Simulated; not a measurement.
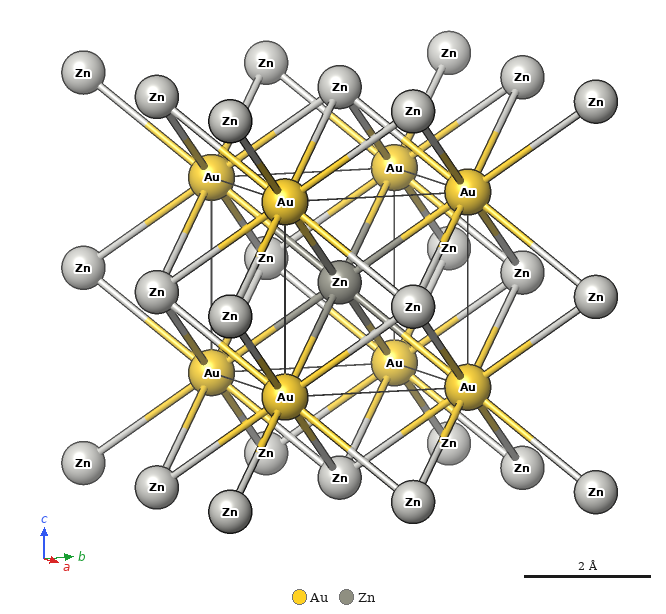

ZnAu, caesium chloride (CsCl, B2) type, space group Pm-3m (No. 221), a = 3.147 Å, b = 3.147 Å, c = 3.147 Å, α = 90.00°, β = 90.00°, γ = 90.00°. The crystal in a ball-and-stick representation, seen slightly off an axis. The frame is the conventional unit cell; atoms at its boundary are shown with their periodic copies. Every bond is drawn to its end, so some atoms lie outside the box, in fainter colours. This one geometry was run with six functionals. The cell is a structure as deposited in the Crystallography Open Database.

Alike in all runs: unnamed code; potentials built-in PAW; cutoff 420 eV; k mesh 5 × 5 × 5 on the run's cell of 2 atoms; occupations fermi-dirac, width 0.05 eV; no spin polarisation; no spin-orbit coupling. All runs are metallic.

| level | pressure (GPa) |
| --- | --- |
| PBE | ? |
| revPBE | 8.2 |
| PBEsol | -1.8 |
| RPBE | 9.3 |
| LDA | -6.3 |
| BLYP | 14.2 |

### What does PBE give?

Pressure 5.5 GPa. That is between PBEsol and revPBE in pressure.

### Order the levels by the equilibrium volume that these pressures point to, smallest first.

LDA (-6.3 GPa), PBEsol (-1.8 GPa), PBE (5.5 GPa), revPBE (8.2 GPa), RPBE (9.3 GPa), BLYP (14.2 GPa). A higher pressure at one volume points to a larger equilibrium volume, as long as the bulk moduli are alike; rows a few tenths of a GPa apart can't be told apart.

Caveat: the k mesh is coarse (spacing up to 0.40 Å⁻¹), so the values aren't converged; spin-orbit coupling is left out, which matters for Au, if less for volumes and forces than for levels.

Wall-clock times with 2 atoms in the input: PBE band structure, 1 s; PBEsol band structure, 1.1 s; BLYP band structure, 1.1 s; RPBE band structure, 1.1 s; revPBE band structure, 1.4 s; LDA band structure, 1.5 s. They ran on 2 threads of Arm Neoverse V2. Launch command: `dft run input.yaml --threads 2 --pin off --max-ram 5632MiB --backend cpu --events-out ev --progress --plain --runs-dir out`. This isn't a like-for-like benchmark. The hosts were shared, and the program was a development build.
